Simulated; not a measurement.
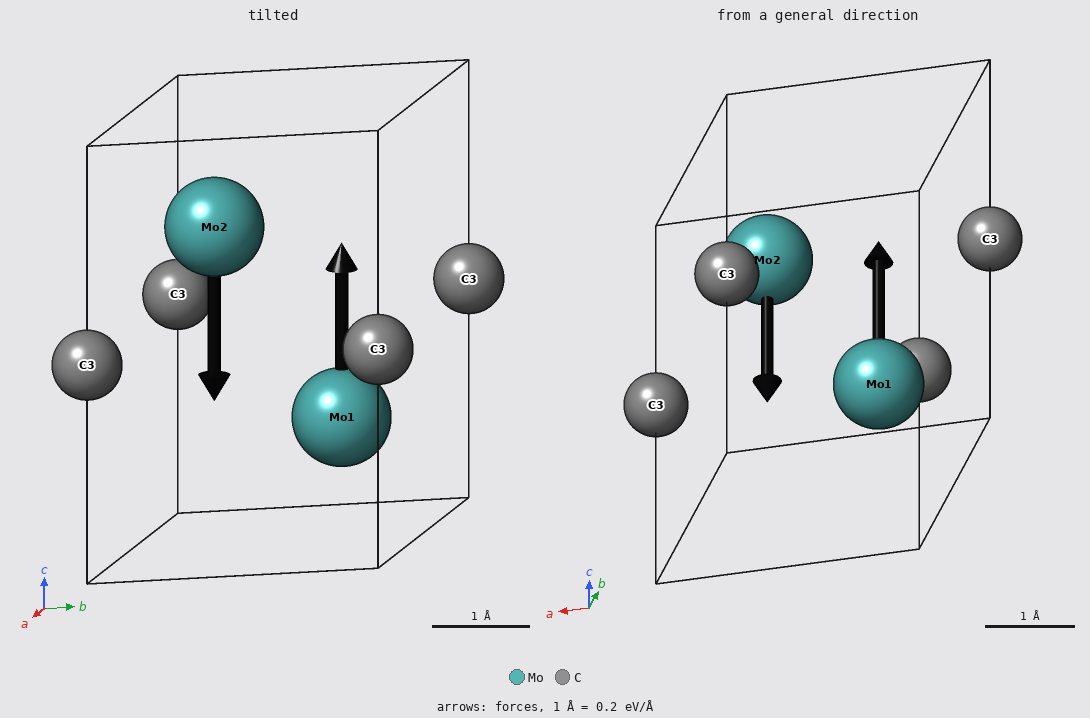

Crystal structure, spheres-only style, seen slightly off an axis and from a general direction. One simulation cell is framed, with atoms on its boundary repeated. The arrows are the computed forces on the atoms.

System: Mo2C. Calculation details: unnamed code, DFT r2SCAN, scalar-relativistic, plane waves, PAW; plane-wave cutoff 500 eV, a 15×15×10 k-point mesh, Gaussian smearing of 0.1 eV, no spin polarisation.

> Are the forces small enough to call this converged?

No. The atoms still feel forces of up to about 0.28 eV/Å, far above a usual threshold of 0.01 to 0.03 eV/Å.

> Which atom is furthest from force balance?

Mo1 and Mo2, about 0.28 eV/Å.

The starting point was a structure listed in the Materials Project. The cell was then strained or its atoms displaced on purpose. The program was used for an electronic-structure calculation on it.

The r2SCAN single point behind this (3 atoms in its input) took 24 s (wall time) on one thread (processor not recorded). Launch command: `dft run input.yaml --threads 1 --pin off --max-ram 1331MiB --backend cpu --events-out ev --progress --plain --runs-dir out`. The program was a development build.
